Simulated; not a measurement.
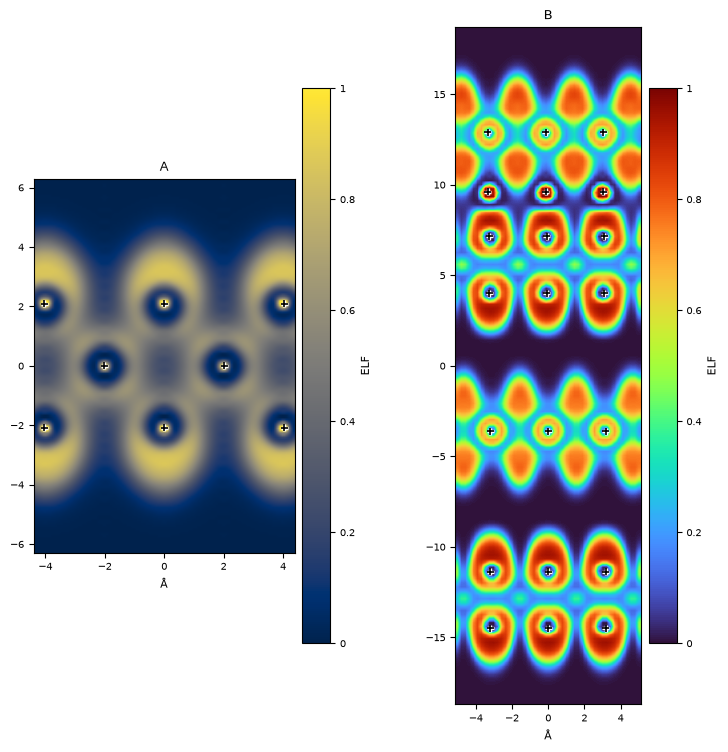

The electron localisation function of 2 systems, each on a plane through atoms (crosses mark nuclei in the plane).

The calculation used DFT PBE, scalar-relativistic, plane waves, PAW.

System 1: Al (slab), the (11̄0) plane of the calculation cell, a cut from vacuum to vacuum. PAW files of the earlier set (soft_1).

```
Al
1.0
     5.71352    0.00000    0.00000
     0.00000    5.71352    0.00000
     0.00000    0.00000   19.67470
Al
12
Direct
  0.25000 0.25000 0.20331
  0.25000 0.75000 0.20331
  0.75000 0.25000 0.20331
  0.75000 0.75000 0.20331
  0.00000 0.00000 0.30927
  0.00000 0.50000 0.30927
  0.50000 0.00000 0.30927
  0.50000 0.50000 0.30927
  0.25000 0.25000 0.41549
  0.25000 0.75000 0.41549
  0.75000 0.25000 0.41549
  0.75000 0.75000 0.41549
```

System 2: LiW4S8 (cell charge +1, with a compensating background) (cell with a defect), the (11̄0) plane of the calculation cell, a cut from vacuum to vacuum. PAW files of the earlier set (soft_1).

Q: Which map belongs to which system?

A: Panel A is system 1, Al: the plane holds Al. Al–Al (2.90 Å): the ELF peaks at about 0.65 between the atoms. Panel B is system 2, LiW4S8: the plane holds W, S and Li. Li–S (2.46 Å): the ELF peaks at about 0.95 in the valence shell of S, 0.9 Å from its nucleus, and is about 0.90 at the midpoint.

Wall-clock times: PBE single point (12 atoms), 11 s on one thread of Arm Neoverse V2; PBE relaxation (13 atoms), 6.3 min on 4 threads of AMD EPYC 7R13 (Zen 3). Launch command of the longer: `dft run input.yaml --threads 4 --pin off --max-ram 8192MiB --backend cpu --events-out ev --progress --plain --runs-dir out`. Each time covers all that its run computed. The hosts were shared, and the program was a development build.
